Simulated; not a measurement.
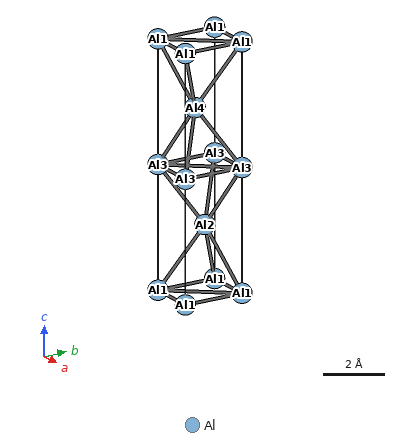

Fig. 1: The structure (ball-and-stick view of the cell of the calculation, seen slightly off an axis; atoms are numbered from 1 in the order of the input).

## Al: one change and its effect

System: Al (P6₃/mmc, 4 atoms in the cell).
Method of run A: DFT PBE+D3(BJ), scalar-relativistic, plane waves, PAW, no spin polarisation.

The structure derives from a Materials Project entry. Text and figures count atoms from 1; the logs count them from 0 in places.

Input, run A:
```yaml
crystal:
  lattice:
    - [2.8317, 0.0, 0.0]
    - [-1.41585, 2.4523241359, 0.0]
    - [0.0, 0.0, 8.4433]
  atoms:
    - { symbol: Al, position: [0.0, 0.0, 0.0] }
    - { symbol: Al, position: [0.3333333333, 0.6666666667, 0.25] }
    - { symbol: Al, position: [0.0, 0.0, 0.5] }
    - { symbol: Al, position: [0.6666666667, 0.3333333333, 0.75] }
basis:
  ecutwfc: 420
kpoints:
  mp_grid: { grid: [18, 18, 4] }
hamiltonian:
  xc: pbe
  dispersion: d3bj
scf:
  occupations: { method: gaussian, width: 0.15 }
output:
  forces: true
  stress: true
  eigenvalues: true
```

Command:
```bash
dft run input.yaml --threads 2 --pin off --max-ram 4096MiB --backend cpu --events-out ev --progress --plain --runs-dir out
```

Hardware: 2 threads of Intel Xeon (Granite Rapids), 32 GiB of memory available, shared host.

Output, shortened to warnings, some set-up lines, iterations and results (run A):
```
Basis set: ecut = 420 eV, 1145 PW (Γ), exchange–correlation on 40×40×120 points (8 copies of the dense FFT grid, shifted against one another)
Symmetry: 24 space group operations
k-points: 111 of 1296
Initial density: superposition of atomic densities (neutral atoms: chi_scale 0, normalization atom), corrected by the library's trained network
[...]
SCF iter   1: F=—  HF=-2151.106175 eV  |F-HF|=—  |Δ(HF+E_count)|=         —  Δρ=1.76e-3  dr2=2.02e-3  ethr=1.77e-3  ⟨swp⟩=6.8  Hψ=20784  notcnv=0  defer=5
SCF iter   2: F=—  HF=-2151.105805 eV  |F-HF|=—  |Δ(HF+E_count)|=   3.70e-4  Δρ=1.10e-3  dr2=8.05e-4  ethr=1.68e-5  ⟨swp⟩=1.0  Hψ=2453  notcnv=0  defer=5
SCF iter   3: F=—  HF=-2151.105562 eV  |F-HF|=—  |Δ(HF+E_count)|=   2.43e-4  Δρ=7.11e-5  dr2=5.58e-6  ethr=6.71e-6  ⟨swp⟩=1.7  Hψ=1691  notcnv=0  defer=5
SCF iter   4: F=—  HF=-2151.105657 eV  |F-HF|=—  |Δ(HF+E_count)|=   9.50e-5  Δρ=2.69e-5  dr2=2.51e-7  ethr=4.65e-8  ⟨swp⟩=2.0  Hψ=1794  notcnv=0  defer=5
SCF iter   5: F=-2151.105657 eV  HF=-2151.105657 eV  |F-HF|=1.48e-8  |Δ(HF+E_count)|=   2.33e-7  Δρ=5.81e-6  dr2=6.56e-9  ethr=2.09e-9  ⟨swp⟩=2.0  Hψ=1819  notcnv=0  defer=5
SCF iter   6: F=-2151.105657 eV  HF=-2151.105657 eV  |F-HF|=5.32e-11  |Δ(HF+E_count)|=   1.54e-8  Δρ=4.91e-7  dr2=1.58e-10  ethr=5.47e-11  ⟨swp⟩=4.5  Hψ=7561  notcnv=0
SCF 1 converged in 6 iterations: F = -2151.105657 eV  dr2 = 1.58e-10
SCF converged after 6 iterations
Free energy (F): -2151.105657 eV
Harris-Foulkes:  -2151.105657 eV  (|F-HF|=5.32e-11)
Internal energy: -2151.090088 eV  (E = F + TS)
E sigma→0 (E₀):  -2151.097872 eV
Entropy (-TS):   -0.015569 eV (-3.892 meV/atom)
Fermi energy:    9.180812 eV
--- Per-component energies (eV) ---
  E_band       = 53.594994
  E_kinetic    = 98.875320
  E_local      = 46.293959  (includes V_loc(G=0)·N_el)
  E_nonlocal   = 42.794954
  E_hartree    = 0.609785
  E_xc         = -162.216597
  E_vxc        = -120.080385  (∫ρ·V_xc dr)
  E_paw        = -1870.357040  (= ΣΔE_a)
  E_vpaw       = -15.508418  (= ΣTr[D̂ρ^β])
  E_aug_tail   = -0.000009  (compensation charges beyond the density's cutoff)
  E_ewald      = -305.567948
  E_disp       = -1.522513  (pairwise vdW)
  E_smearing   = -0.015569  (= −TS)
  E_closure    = 0.000000  (closes the sum)
  Σ components = -2151.105657   (vs F -2151.105657, Δ=0.00e0)
--- Forces (eV/Å), atoms counted from 1 ---
  atom   1  Al     0.00000000     0.00000000     0.00000000
  atom   2  Al    -0.00000000    -0.00000000     0.00000000
  atom   3  Al     0.00000000     0.00000000    -0.00000000
  atom   4  Al     0.00000000     0.00000000     0.00000000
  max |Σ_I F_I| component: 4.63e-18 eV/Å
--- Stress (GPa, compression-positive) ---
        5.042913       0.000000       0.000000
        0.000000       5.042913       0.000000
        0.000000       0.000000      17.212911
  P = ⅓ Tr σ = 9.0996 GPa (90.996 kbar)
```

Run B used a changed input.

The two runs side by side:

```csv
quantity,run A,run B
outcome,converged,converged
free energy per atom (eV),−537.7764,−537.8281
"energy per atom, smearing taken to zero (eV)",−537.7745,−537.8255
gap on the mesh (eV),0.00,0.00
pressure (GPa),9.10,−3.06
volume per atom (Å³),14.66,16.51
largest force (eV/Å),0.000,0.000
SCF iterations,6,6
irreducible k-points,111,111
plane waves at Γ,1145,1303
wall time (shared host),1.4 s,1.2 s
```

What was changed in the input?

The change (lines with − go, lines with + come):
```diff
-    - [0.0, 0.0, 8.4433]
+    - [0.0, 0.0, 9.508]
```

With the same functional and potentials, run B lies 51.7 meV per atom lower. The pressure goes from 9.10 to −3.06 GPa. The volume per atom goes from 14.66 to 16.51 Å³. The number of SCF iterations is the same. The plane waves at Γ go from 1145 to 1303.

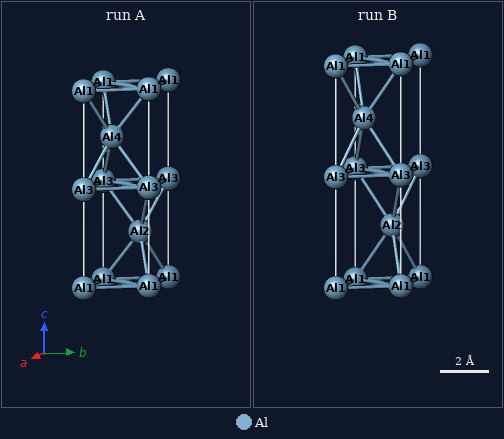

Fig. 2: The two input geometries at one scale (ball-and-stick view of the cell of the calculation, seen slightly off an axis). No atom moves by more than 0.005 Å relative to the cell. The drawn cell changes as follows: a = b stay at 2.832 Å, c 8.443 → 9.508 Å (+12.6 %); the volume changes by +12.6 %. Among the contacts that change: Al1–Al2 2.670 → 2.885 Å.

Output, shortened to warnings, some set-up lines, iterations and results (run B):
```
Basis set: ecut = 420 eV, 1303 PW (Γ), exchange–correlation on 40×40×128 points (8 copies of the dense FFT grid, shifted against one another)
Symmetry: 24 space group operations
k-points: 111 of 1296
Initial density: superposition of atomic densities (neutral atoms: chi_scale 0, normalization atom), corrected by the library's trained network
[...]
SCF iter   1: F=—  HF=-2151.312231 eV  |F-HF|=—  |Δ(HF+E_count)|=         —  Δρ=1.14e-3  dr2=8.56e-4  ethr=1.77e-3  ⟨swp⟩=6.8  Hψ=9274  notcnv=0
SCF iter   2: F=—  HF=-2151.312331 eV  |F-HF|=—  |Δ(HF+E_count)|=   1.01e-4  Δρ=6.65e-4  dr2=3.11e-4  ethr=7.13e-6  ⟨swp⟩=1.5  Hψ=2111  notcnv=0
SCF iter   3: F=—  HF=-2151.312312 eV  |F-HF|=—  |Δ(HF+E_count)|=   1.92e-5  Δρ=1.09e-4  dr2=1.53e-5  ethr=2.59e-6  ⟨swp⟩=2.1  Hψ=1588  notcnv=0
SCF iter   4: F=—  HF=-2151.312312 eV  |F-HF|=—  |Δ(HF+E_count)|=   6.63e-7  Δρ=5.15e-5  dr2=1.70e-6  ethr=1.28e-7  ⟨swp⟩=2.1  Hψ=1580  notcnv=0
SCF iter   5: F=—  HF=-2151.312311 eV  |F-HF|=—  |Δ(HF+E_count)|=   6.29e-8  Δρ=1.98e-5  dr2=3.44e-7  ethr=1.42e-8  ⟨swp⟩=1.1  Hψ=1124  notcnv=0
SCF iter   6: F=-2151.312311 eV  HF=-2151.312311 eV  |F-HF|=2.04e-9  |Δ(HF+E_count)|=  9.57e-10  Δρ=2.68e-6  dr2=5.75e-9  ethr=8.33e-10  ⟨swp⟩=5.2  Hψ=4463  notcnv=0
SCF 1 converged in 6 iterations: F = -2151.312311 eV  dr2 = 5.75e-9
SCF converged after 6 iterations
Free energy (F): -2151.312311 eV
Harris-Foulkes:  -2151.312311 eV  (|F-HF|=2.04e-9)
Internal energy: -2151.292081 eV  (E = F + TS)
E sigma→0 (E₀):  -2151.302196 eV
Entropy (-TS):   -0.020230 eV (-5.058 meV/atom)
Fermi energy:    7.915983 eV
--- Per-component energies (eV) ---
  E_band       = 42.262145
  E_kinetic    = 90.999577
  E_local      = 39.487239  (includes V_loc(G=0)·N_el)
  E_nonlocal   = 41.411278
  E_hartree    = 0.409087
  E_xc         = -158.923294
  E_vxc        = -115.810679  (∫ρ·V_xc dr)
  E_paw        = -1869.345724  (= ΣΔE_a)
  E_vpaw       = -14.643470  (= ΣTr[D̂ρ^β])
  E_aug_tail   = -0.000009  (compensation charges beyond the density's cutoff)
  E_ewald      = -293.985144
  E_disp       = -1.345091  (pairwise vdW)
  E_smearing   = -0.020230  (= −TS)
  E_closure    = -0.000000  (closes the sum)
  Σ components = -2151.312311   (vs F -2151.312311, Δ=0.00e0)
--- Forces (eV/Å), atoms counted from 1 ---
  atom   1  Al    -0.00000000    -0.00000000     0.00000000
  atom   2  Al     0.00000000     0.00000000     0.00000000
  atom   3  Al    -0.00000000     0.00000000    -0.00000000
  atom   4  Al     0.00000000    -0.00000000    -0.00000000
  max |Σ_I F_I| component: 4.63e-18 eV/Å
--- Stress (GPa, compression-positive) ---
       -2.532608      -0.000000       0.000000
        0.000000      -2.532608       0.000000
        0.000000       0.000000      -4.108729
  P = ⅓ Tr σ = -3.0580 GPa (-30.580 kbar)
```
